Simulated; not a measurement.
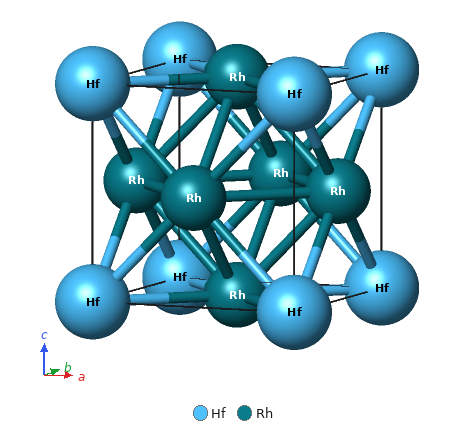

Ball-and-stick representation of a periodic structure, projected slightly off an axis. The frame is the conventional unit cell; atoms at its boundary are shown with their periodic copies.

Lattice: a = 3.941 Å, b = 3.941 Å, c = 3.941 Å, α = 90.00°, β = 90.00°, γ = 90.00°.

The composition is HfRh₃.

> Determine the space group.

Pm-3m (No. 221), with Hf on 1a and Rh on 3c.

> Structure type?

Cu₃Au (L1₂) type.

> Is the bonded network molecular, chain-like, layered or three-dimensional?

The bonds build a three-dimensional framework.

The model was built from a structure as deposited in the Crystallography Open Database. The cell was then strained or its atoms displaced on purpose. It was the input of a calculation with the program.

At this level of theory the cell isn't at rest (stretched, at -4 GPa), so its distances can differ from those at equilibrium, the more so the softer the solid.

The r2SCAN single point behind this (4 atoms in its input) took 60 s of wall time on one thread (processor not recorded). Command: `dft run input.yaml --threads 1 --pin off --max-ram 1331MiB --backend cpu --events-out ev --progress --plain --runs-dir out`. The program was a development build.
